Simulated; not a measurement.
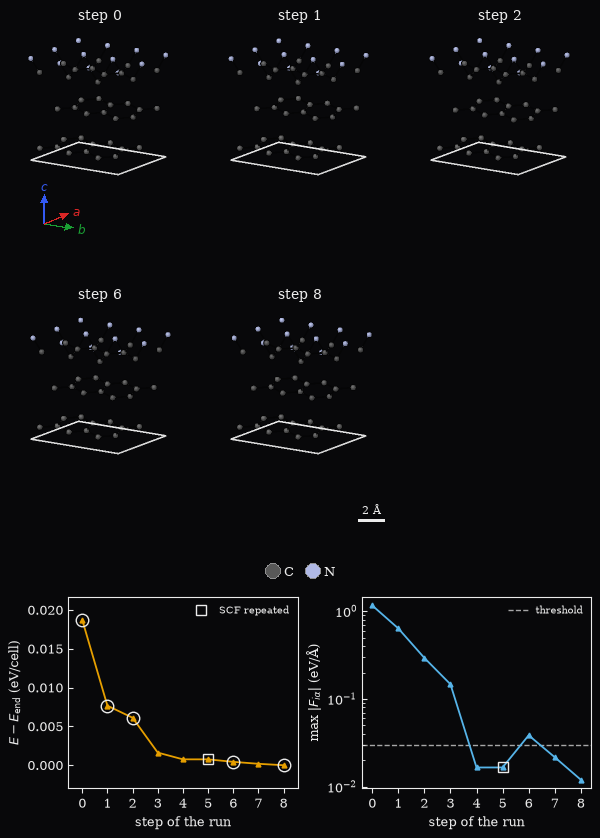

Frames of a constrained relaxation of a slab of composition C₆N (cut from the C2/m phase), marked on the history of the run. Style: ball-and-stick. Shown: the 2 × 3 repeat of the cell, outlined in the plane, without the vacuum, from a free direction.

Case: N put at a bridge C-C site. The slab is the (0 0 1) face of C with N on it. 2 atoms are held fixed.

Method: DFT PBE+D3(BJ), scalar-relativistic, plane waves, PAW.

Input
```yaml
crystal:
  lattice:
    - [2.4649373942, 0.0, 0.0]
    - [1.2324826688, 2.1346903355, 0.0]
    - [0.0, 0.0, 25.748660793]
  atoms:
    - { symbol: C, position: [0.1656238015, 0.1656238015, 0.3301142559] }
    - { symbol: C, position: [0.4989565371, 0.4989565371, 0.3301441472] }
    - { symbol: C, position: [0.4979139708, 0.4979139708, 0.4611480831] }
    - { symbol: C, position: [0.8312467065, 0.8312467065, 0.4611779744] }
    - { symbol: C, position: [0.8302041402, 0.8302041402, 0.5921819102] }
    - { symbol: C, position: [0.1635368758, 0.1635368758, 0.5922118015] }
    - { symbol: "N", position: [0.996870508, -0.003129492, 0.6426998641], spin: 3.0 }
basis:
  ecutwfc: 420
kpoints:
  mp_grid: { grid: [12, 12, 1] }
hamiltonian:
  xc: pbe
  dispersion: d3bj
scf:
  occupations: { method: gaussian, width: 0.05 }
output:
  forces: true
  eigenvalues: true
  populations: true
  write_density: true
  write_potential: true
  elf: true
  volumetric_format: npy
magnetization:
  spin_polarized: true
relax:
  adjacent_minimum: "off"
  f_tol: 0.03
  max_steps: 70
  constraints: [{ sites: [0, 1] }]
efield:
  axis: 3
  dipole_correction: true
  ramp_width: 0.04
```

Command:
```bash
dft run input.yaml --threads 1 --pin off --max-ram 2560MiB --backend cpu --events-out ev --progress --plain --runs-dir out
```

> What happens along the run?

Over 7 accepted moves (8 points after the start) the energy falls by 18.7 meV per cell of the calculation. Largest force component: 1.2 eV/Å at the start, 0.012 eV/Å at the end. 1 step only repeated the SCF at the same geometry. The largest moves, 0.30 Å, are those of C3 and C4. C3 goes within the plane. By element the largest moves are C 0.30 Å, N 0.29 Å. The lattice vectors keep their values. Near-neighbour distances that change, for instance: C5–C6 1.423 → 1.401 Å, C5–N7 1.483 → 1.470 Å, C5–C6 (another image) 1.423 → 1.434 Å. The program noted that the starting moments weren't kept. The run may lie on a higher electronic state than the lowest, so the end point isn't shown to be the ground-state structure. From step 0 to 1: C atoms move most (0.05 Å), energy −11.0 meV per cell of the calculation. From step 1 to 2: C atoms move most (0.17 Å), energy −1.5 meV per cell of the calculation. From step 2 to 6: C atoms move most (0.13 Å), energy −5.7 meV per cell of the calculation. From step 6 to 8: C and N atoms move most (0.09 Å), energy −0.4 meV per cell of the calculation.

| step | E − E(0), meV/atom | largest force component, eV/Å | note |
| --- | --- | --- | --- |
| 0 | 0.00 | 1.1631 |  |
| 1 | -1.58 | 0.6368 |  |
| 2 | -1.80 | 0.2936 |  |
| 3 | -2.44 | 0.1471 |  |
| 4 | -2.57 | 0.0166 |  |
| 5 | -2.57 | 0.0166 | same geometry, SCF repeated |
| 6 | -2.61 | 0.0386 |  |
| 7 | -2.65 | 0.0217 |  |
| 8 | -2.67 | 0.0120 |  |

Limits of the set-up: the periodic images lie only 2.5 Å apart, so the values are limited by the cell's size.

The PBE+D3(BJ) relaxation behind this (7 atoms in its input) took 4.7 min of wall time on one thread of Intel Xeon 6975P-C (Granite Rapids), with a peak memory of 0.54 GiB. The host was shared with other jobs. The program was a development build.
